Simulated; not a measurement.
Here is a crystal structure:

```
CELL_PARAMETERS angstrom
5.71430 0.00000 0.00000
-2.85715 4.94873 0.00000
0.00000 0.00000 21.66571
ATOMIC_POSITIONS crystal
Al 0.33333 0.16667 0.39380
Al 0.33333 0.66667 0.39380
Al 0.83333 0.16667 0.39380
Al 0.83333 0.66667 0.39380
Al 0.66667 0.33333 0.50001
Al 0.66667 0.83333 0.50001
Al 0.16667 0.33333 0.50001
Al 0.16667 0.83333 0.50001
Al 0.00000 0.50000 0.60620
Al 0.00000 0.00000 0.60620
Al 0.50000 0.50000 0.60620
Al 0.50000 0.00000 0.60620
```

### What would you see if this were drawn?

The element is aluminium. The cell holds twelve atoms. Al takes two kinds of site: eight a cell with nine Al at 2.83 to 2.86 Å; four a cell with twelve Al in a cuboctahedral arrangement at 2.83 to 2.86 Å. The contacts within bonding distance build Al layers parallel to (001).

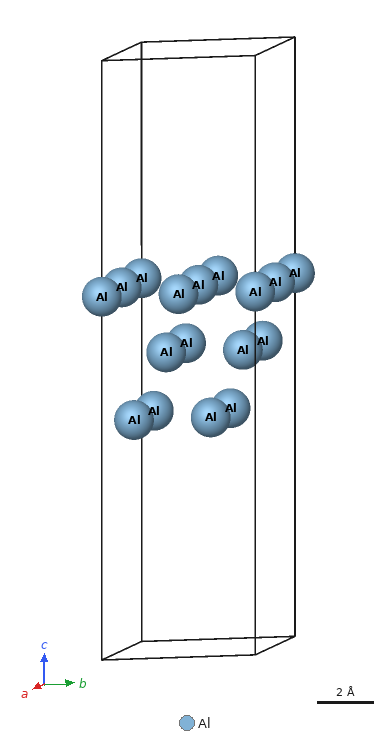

The image is a spheres-only drawing of a crystal, viewed slightly off an axis. The lines enclose the simulation cell; boundary atoms appear with their images. Colours: aluminium light blue.

Starting structure: a structure based on an entry of the Crystallography Open Database, from which, or from its relaxed cell, a slab was cut. The atoms were relaxed in a fixed cell with DFT PBE, scalar-relativistic, plane waves, PAW, but for four held in place.

Timing: a run of the PBE relaxation behind this (12 atoms in its input) took 9.5 s (wall time) on 4 threads of Arm Neoverse V2, with a peak memory of 0.81 GiB. Command: `dft run input.yaml --threads 4 --pin off --max-ram 10240MiB --backend cpu --events-out ev --progress --plain --runs-dir out`. The host was shared with other jobs. The program was a development build.
